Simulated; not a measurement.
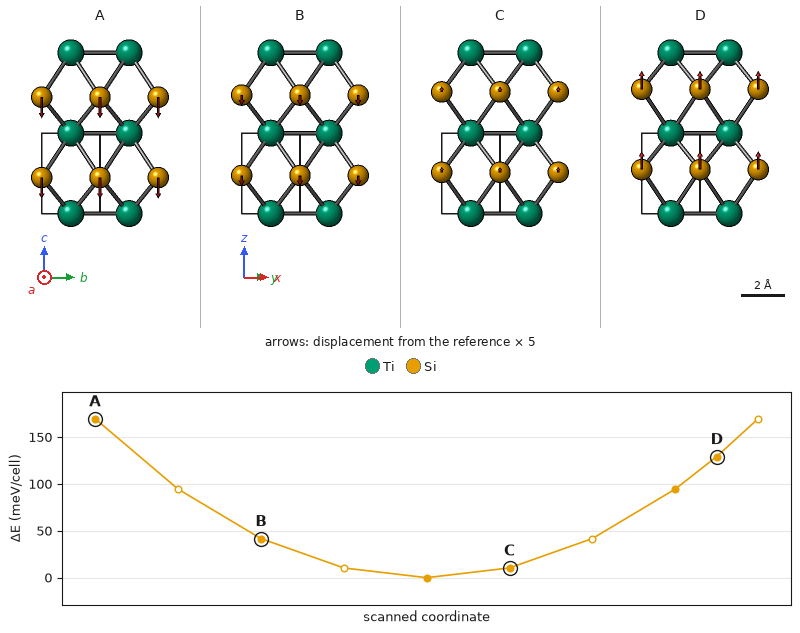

Frames of a one-coordinate scan of crystalline TiSi (Cmmm). Hollow markers are points alike by symmetry, not computed again. A ball-and-stick model of the cell of the calculation, repeated 2 × 2 × 2 with one cell outlined, seen along the a axis. Red arrows: displacements from the reference.

Method: DFT r2SCAN, scalar-relativistic, plane waves, PAW. Settings: plane-wave cutoff 500 eV; k-point mesh 18 × 18 × 12; occupations gaussian; smearing width 0.15 eV; no spin polarisation. Energies (free energies at the smearing named) are counted from the cell as listed in its source, which wasn't relaxed.

> Which coordinate changes from frame to frame?

The whole Si sublattice is shifted rigidly, along Cartesian [0 0 1], all else fixed. In the frames the displacement is −0.20 Å (A), −0.10 Å (B), 0.05 Å (C), 0.175 Å (D). The lowest computed point lies at the displacement 0.00 Å (0.0 meV/cell). At the ends of the scan the energy is 169.6 meV/cell (−0.20 Å) and 169.6 meV/cell (0.20 Å). The curvature at zero is about 8.4 eV/Å² per cell. The well is symmetric. At the highest point the shortest interatomic distance is 2.49 Å, against 2.63 Å in the reference. The distortion takes the space group from Cmmm to Cmm2.

Cost: 6 of the runs behind this (r2SCAN single point; inputs of 2 atoms) took 48 to 81 s of wall time each (median 60 s), on one thread of Arm Neoverse V1 or Intel Xeon Platinum 8259CL (Skylake/Cascade Lake). Launch command: `dft run input.yaml --threads 1 --pin off --max-ram 2560MiB --backend cpu --events-out ev --progress --plain --runs-dir out`. The hosts were shared, so the times are rough. The program was a development build.
